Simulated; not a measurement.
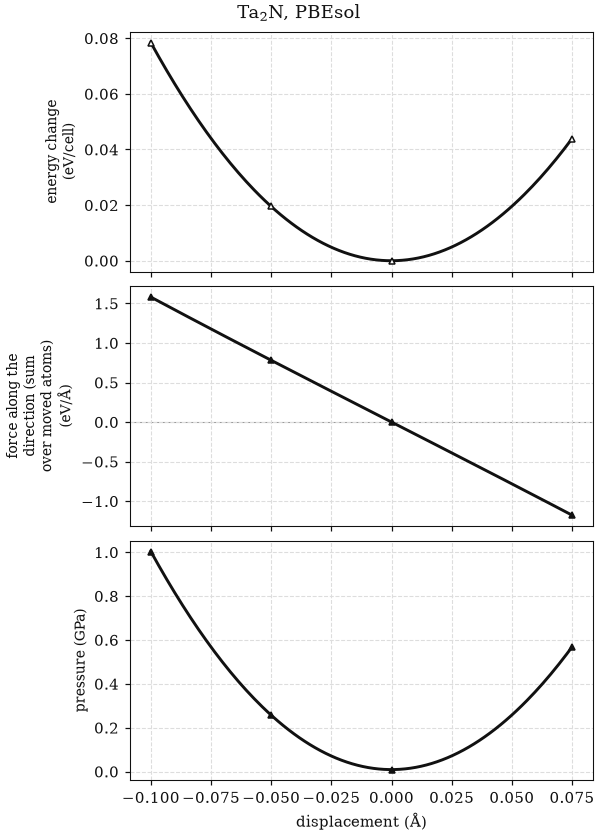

**Figure.** Energy change, force along the direction (sum over moved atoms) and pressure against displacement for Ta₂N, space group P-3m1 (No. 164).

The energy rises on both sides of the starting structure, which is therefore the lowest of these points. The energy change is 0.0784 eV/cell at displacement −0.100 Å and 0.0439 eV/cell at 0.075 Å; the lowest computed point is at displacement 0.000 Å (0.0000 eV/cell), and no other minimum shows among the points. The force along the direction (sum over moved atoms) falls from 1.58 eV/Å at displacement −0.100 Å to −1.18 eV/Å at 0.075 Å, and changes sign near 0.000 Å. The pressure goes from 1.003 GPa at displacement −0.100 Å to 0.568 GPa at 0.075 Å, not monotonically, with a low of 0.009 GPa at 0.000 Å.

How it was computed, with an electronic-structure code: all atoms of one element of a crystal moved along a line, all else fixed, by plane-wave density functional theory with PAW datasets, free energies less that of the undisturbed cell, pressure positive in compression; scalar-relativistic. Level: PBEsol, no spin polarisation.

wave cutoff 420 eV; k mesh 18×18×10; occupations Gaussian; smearing width 0.15 eV; k shift (0, 0, 0) (mesh steps); start relaxed; moved element Ta; direction (0, −0.5991, −0.8007) (Cartesian unit vector).

Starting cell:
```xyz
3
Lattice="3.0786 0.0000 0.0000 -1.5393 2.6662 0.0000 0.0000 0.0000 4.8233" Properties=species:S:1:pos:R:3 pbc="T T T"
Ta    1.5393    0.8887    3.5994
Ta    0.0000    1.7774    1.2239
N     0.0000    0.0000    0.0000
```

Note: no spin polarisation, a magnetic state may lie lower.

Run times: 4 of the runs behind this (PBEsol single point; inputs of 3 atoms) needed 3.1 to 76 s of wall time each, on 1 to 2 threads of Intel Xeon 6975P-C (Granite Rapids) or Intel Xeon Platinum 8259CL (Skylake/Cascade Lake). Launch command of the longest: `dft run input.yaml --threads 1 --pin off --max-ram 2560MiB --backend cpu --events-out ev --progress --plain --runs-dir out`. The hosts were shared with other jobs. The program was a development build.
